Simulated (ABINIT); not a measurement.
# Projected density-of-states run, with input and output: Ba (part 2 of 2)

The same run, continued: Ba (Fm-3m, 1 atom in the cell); Kohn-Sham DFT of a periodic cell, PW91, SPMS NC PBE v1.0, spin-polarised (ABINIT 10.8.3); cutoff 489.81 eV, 7×7×7 k-mesh, fermi-dirac of 0.05 eV, collinear spins. The structure derives from a Materials Project entry.

Geometry of the input (Å; fractional positions):
```
0.0000  3.2327  3.2327
3.2327  0.0000  3.2327
3.2327  3.2327  0.0000
Ba 0.0000  0.0000  0.0000
```

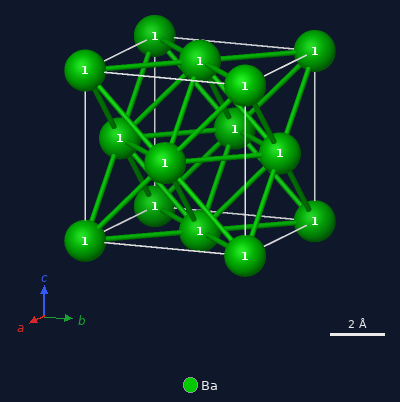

Fig. 1: The input geometry (ball-and-stick view of the cell 4 times as large as that of the calculation, set on its symmetry axes, seen slightly off an axis; atoms are numbered from 1 in the order of the input).

What the program printed, continued:
```
 ------------------------------------------------------------------------------------------------------------
 Radius=ratsph(iatom), smearing ratsm=  0.0000. Diff(up-dn)=approximate z local magnetic moment.
    Atom    Radius    up_density   dn_density  Total(up+dn)  Diff(up-dn)
    1 Ba   2.00000     2.647340     2.647340      5.294681     0.000000
 ------------------------------------------------------------------------------------------------------------
  Sum:                 2.647340     2.647340      5.294681     0.000000
 Total magnetization (from the atomic spheres):                0.000000
 Total magnetization (exact up - dn):                         -0.000000

================================================================================

 ----iterations are completed or convergence reached----

 Mean square residual over all n,k,spin=   11.738E-10; max=  13.529E-08
 reduced coordinates (array xred) for    1 atoms
       0.000000000000      0.000000000000      0.000000000000
 rms dE/dt=  0.0000E+00; max dE/dt=  0.0000E+00; dE/dt below (all hartree)
    1       0.000000000000      0.000000000000      0.000000000000

 cartesian coordinates (angstrom) at end:
    1      0.00000000000000     0.00000000000000     0.00000000000000

 cartesian forces (hartree/bohr) at end:
    1     -0.00000000000000    -0.00000000000000    -0.00000000000000
 frms,max,avg= 0.0000000E+00 0.0000000E+00   0.000E+00  0.000E+00  0.000E+00 h/b

 cartesian forces (eV/Angstrom) at end:
    1     -0.00000000000000    -0.00000000000000    -0.00000000000000
 frms,max,avg= 0.0000000E+00 0.0000000E+00   0.000E+00  0.000E+00  0.000E+00 e/A
 length scales=  1.000000000000  1.000000000000  1.000000000000 bohr
              =  0.529177210544  0.529177210544  0.529177210544 angstroms
 Fermi (or HOMO) energy (hartree) =   0.13255   Average Vxc (hartree)=  -0.26960
 Magnetization (Bohr magneton)=  1.38555833E-13
 Total spin up =  5.00000000E+00   Total spin down =  5.00000000E+00
 Eigenvalues (hartree) for nkpt=  20  k points, SPIN UP:
 kpt#   1, nband=  9, wtk=  0.00292, kpt=  0.0000  0.0000  0.0000 (reduced coord)
  -0.93518   -0.38278   -0.38278   -0.38278    0.03214    0.19470    0.19470    0.19470
   0.24732
      occupation numbers for kpt#   1
   1.00000    1.00000    1.00000    1.00000    1.00000    0.00000    0.00000    0.00000
   0.00000
 prteigrs : prtvol=0 or 1, do not print more k-points.

 Eigenvalues (hartree) for nkpt=  20  k points, SPIN DOWN:
 kpt#   1, nband=  9, wtk=  0.00292, kpt=  0.0000  0.0000  0.0000 (reduced coord)
  -0.93518   -0.38278   -0.38278   -0.38278    0.03214    0.19470    0.19470    0.19470
   0.24732
      occupation numbers for kpt#   1
   1.00000    1.00000    1.00000    1.00000    1.00000    0.00000    0.00000    0.00000
   0.00000
 prteigrs : prtvol=0 or 1, do not print more k-points.

--- !EnergyTerms
iteration_state     : {dtset: 1, }
comment             : Components of total free energy in Hartree
kinetic             :  6.05464739531492E+00
hartree             :  4.77522968587847E+00
xc                  : -6.56601885197466E+00
Ewald energy        : -1.87631916778187E+01
psp_core            :  6.06151046287484E-01
local_psp           : -1.88707386866374E+01
non_local_psp       :  4.48177680728380E+00
internal            : -2.82821442816661E+01
'-kT*entropy'       : -4.32768945359839E-04
total_energy        : -2.82825770506114E+01
total_energy_eV     : -7.69608128155906E+02
band_energy         : -3.99156713528588E+00
...

 Cartesian components of stress tensor (hartree/bohr^3)
  sigma(1 1)=  1.58286795E-05  sigma(3 2)=  0.00000000E+00
  sigma(2 2)=  1.58286795E-05  sigma(3 1)=  0.00000000E+00
  sigma(3 3)=  1.58286795E-05  sigma(2 1)=  0.00000000E+00

-Cartesian components of stress tensor (GPa)         [Pressure= -4.6570E-01 GPa]
- sigma(1 1)=  4.65695829E-01  sigma(3 2)=  0.00000000E+00
- sigma(2 2)=  4.65695829E-01  sigma(3 1)=  0.00000000E+00
- sigma(3 3)=  4.65695829E-01  sigma(2 1)=  0.00000000E+00

================================================================================
== DATASET  2 ==================================================================

--- !DatasetInfo
iteration_state: {dtset: 2, }
dimensions: {natom: 1, nkpt: 47, mband: 11, nsppol: 2, nspinor: 1, nspden: 2, mpw: 1687, }
cutoff_energies: {ecut:  18.0, pawecutdg:  -1.0, }
electrons: {nelect:   1.00000000E+01, charge:   0.00000000E+00, occopt:   3.00000000E+00, tsmear:   1.83747000E-03, }
meta: {optdriver: 0, ionmov: 0, optcell: 0, iscf: -3, paral_kgb: 0, }
...

 mkfilename : getden/=0, take file _DEN from output of DATASET   1.

 Real(R)+Recip(G) space primitive vectors, cartesian coordinates (Bohr,Bohr^-1):
 R(1)=  0.0000000  6.1088515  6.1088515  G(1)= -0.0818484  0.0818484  0.0818484
 R(2)=  6.1088515  0.0000000  6.1088515  G(2)=  0.0818484 -0.0818484  0.0818484
 R(3)=  6.1088515  6.1088515  0.0000000  G(3)=  0.0818484  0.0818484 -0.0818484
 Unit cell volume ucvol=  4.5594106E+02 bohr^3
 Angles (23,13,12)=  6.00000000E+01  6.00000000E+01  6.00000000E+01 degrees

 getcut: wavevector=  0.0000  0.0000  0.0000  ngfft=  36  36  36
         ecut(hartree)=     18.000   => boxcut(ratio)=   2.18186
--------------------------------------------------------------------------------

================================================================================

--- !BeginCycle
iteration_state: {dtset: 2, }
solver: {iscf: -3, nstep: 100, nline: 4, wfoptalg: 0, }
tolerances: {tolwfr: 1.00E-10, }
...

     iter   Etot(hartree)      deltaE(h)  residm     vres2   difmagsph maxmagsph

 SPIN UP channel
 Non-SCF case, kpt    1 (  0.00000  0.00000  0.00000), residuals and eigenvalues=
  6.91E-11  3.41E-11  8.25E-11  6.38E-11  9.38E-11  5.73E-11  7.03E-11  8.03E-11
  6.22E-11  9.78E-10  4.47E-07
 -9.3518E-01 -3.8278E-01 -3.8278E-01 -3.8278E-01  3.2137E-02  1.9470E-01
  1.9470E-01  1.9470E-01  2.4732E-01  2.4732E-01  2.9813E-01
 prteigrs : prtvol=0 or 1, do not print more k-points.

 SPIN DOWN channel
 Non-SCF case, kpt    1 (  0.00000  0.00000  0.00000), residuals and eigenvalues=
  6.91E-11  3.41E-11  8.25E-11  6.38E-11  9.38E-11  5.73E-11  7.03E-11  8.03E-11
  6.22E-11  9.78E-10  4.47E-07
 -9.3518E-01 -3.8278E-01 -3.8278E-01 -3.8278E-01  3.2137E-02  1.9470E-01
  1.9470E-01  1.9470E-01  2.4732E-01  2.4732E-01  2.9813E-01
 prteigrs : prtvol=0 or 1, do not print more k-points.

--- !ResultsGS
iteration_state: {dtset: 2, }
comment   : Summary of ground state results
lattice_vectors:
- [  0.0000000,   6.1088515,   6.1088515, ]
- [  6.1088515,   0.0000000,   6.1088515, ]
- [  6.1088515,   6.1088515,   0.0000000, ]
lattice_lengths: [   8.63922,    8.63922,    8.63922, ]
lattice_angles: [ 60.000,  60.000,  60.000, ] # degrees, (23, 13, 12)
lattice_volume:   4.5594106E+02
convergence: {deltae:  0.000E+00, res2:  0.000E+00, residm:  9.990E-11, diffor:  0.000E+00, }
etotal    :  -2.82825771E+01
entropy   :   0.00000000E+00
fermie    :   1.32927851E-01
cartesian_stress_tensor: null
pressure_GPa: null
xred      :
- [  0.0000E+00,   0.0000E+00,   0.0000E+00, Ba]
cartesian_forces: null
force_length_stats: {min: null, max: null, mean: null, }
...

 Integrated electronic and magnetization densities in atomic spheres:
 ------------------------------------------------------------------------------------------------------------
 Radius=ratsph(iatom), smearing ratsm=  0.0000. Diff(up-dn)=approximate z local magnetic moment.
    Atom    Radius    up_density   dn_density  Total(up+dn)  Diff(up-dn)
    1 Ba   2.00000     2.647410     2.647410      5.294821     0.000000
 ------------------------------------------------------------------------------------------------------------
  Sum:                 2.647410     2.647410      5.294821     0.000000
 Total magnetization (from the atomic spheres):                0.000000
 Total magnetization (exact up - dn):                         -0.000000

================================================================================

 ----iterations are completed or convergence reached----

 Mean square residual over all n,k,spin=   65.241E-12; max=  99.900E-12
 reduced coordinates (array xred) for    1 atoms
       0.000000000000      0.000000000000      0.000000000000

 cartesian coordinates (angstrom) at end:
    1      0.00000000000000     0.00000000000000     0.00000000000000
 length scales=  1.000000000000  1.000000000000  1.000000000000 bohr
              =  0.529177210544  0.529177210544  0.529177210544 angstroms
 Eigenvalues (hartree) for nkpt=  47  k points, SPIN UP:
 kpt#   1, nband= 11, wtk=  0.00100, kpt=  0.0000  0.0000  0.0000 (reduced coord)
  -0.93518   -0.38278   -0.38278   -0.38278    0.03214    0.19470    0.19470    0.19470
   0.24732    0.24732    0.29813
      occupation numbers for kpt#   1
   1.00000    1.00000    1.00000    1.00000    1.00000    0.00000    0.00000    0.00000
   0.00000    0.00000    0.00000
 prteigrs : prtvol=0 or 1, do not print more k-points.

 Eigenvalues (hartree) for nkpt=  47  k points, SPIN DOWN:
 kpt#   1, nband= 11, wtk=  0.00100, kpt=  0.0000  0.0000  0.0000 (reduced coord)
  -0.93518   -0.38278   -0.38278   -0.38278    0.03214    0.19470    0.19470    0.19470
   0.24732    0.24732    0.29813
      occupation numbers for kpt#   1
   1.00000    1.00000    1.00000    1.00000    1.00000    0.00000    0.00000    0.00000
   0.00000    0.00000    0.00000
 prteigrs : prtvol=0 or 1, do not print more k-points.

--- !EnergyTerms
iteration_state     : {dtset: 2, }
comment             : Components of total free energy in Hartree
kinetic             :  6.05545741671114E+00
hartree             :  4.77522968587847E+00
xc                  : -6.56601885197466E+00
Ewald energy        : -1.87631916778187E+01
psp_core            :  6.06151046287484E-01
local_psp           : -1.88707386866374E+01
non_local_psp       :  4.48142779268676E+00
internal            : -2.82816832748669E+01
'-kT*entropy'       : -4.92225382047786E-04
total_energy        : -2.82821755002490E+01
...

--- !EnergyTermsDC
iteration_state     : {dtset: 2, }
comment             : '"Double-counting" decomposition of free energy'
band_energy         : -3.99144071528712E+00
Ewald energy        : -1.87631916778187E+01
psp_core            :  6.06151046287484E-01
xc_dc               : -6.13353650527089E+00
internal            : -2.82820178520893E+01
'-kT*entropy'       : -4.92225382047786E-04
total_energy_dc     : -2.82825100774713E+01
...

== END DATASET(S) ==============================================================
================================================================================

 -outvars: echo values of variables after computation  --------
            acell      1.0000000000E+00  1.0000000000E+00  1.0000000000E+00 Bohr
           etotal1    -2.8282577051E+01
           etotal2    -2.8282577051E+01
            fcart1    -0.0000000000E+00 -0.0000000000E+00 -0.0000000000E+00
            rprim      0.0000000000E+00  6.1088515121E+00  6.1088515121E+00
                       6.1088515121E+00  0.0000000000E+00  6.1088515121E+00
                       6.1088515121E+00  6.1088515121E+00  0.0000000000E+00
           strten1     1.5828679488E-05  1.5828679488E-05  1.5828679488E-05
                       0.0000000000E+00  0.0000000000E+00  0.0000000000E+00
 Calculation completed.
```

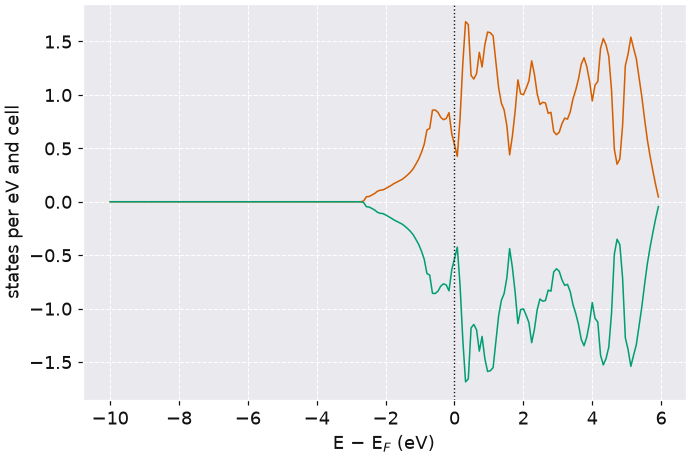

Fig. 2: Density of states from the levels on the mesh of the run, whose fine structure reflects that mesh, with energies from the Fermi level of the run (spin down drawn downwards). At the top of the window the curve may fall because the computed bands end.

Key numbers:

```csv
quantity,value
outcome,converged
space group (tolerance 0.01 Å),Fm-3m (225)
electrons treated,10
free energy,−769.6081 eV
Fermi energy,3.607 eV
net moment of the cell (fixed by the input),0.00 μB
pressure,−0.47 GPa
largest force (length of the vector),under 0.001 eV/Å
hardware,"1 thread of Intel Xeon (Granite Rapids), 16 GiB of memory available, shared host"
wall time,79 s
peak memory,0.14 GiB
```
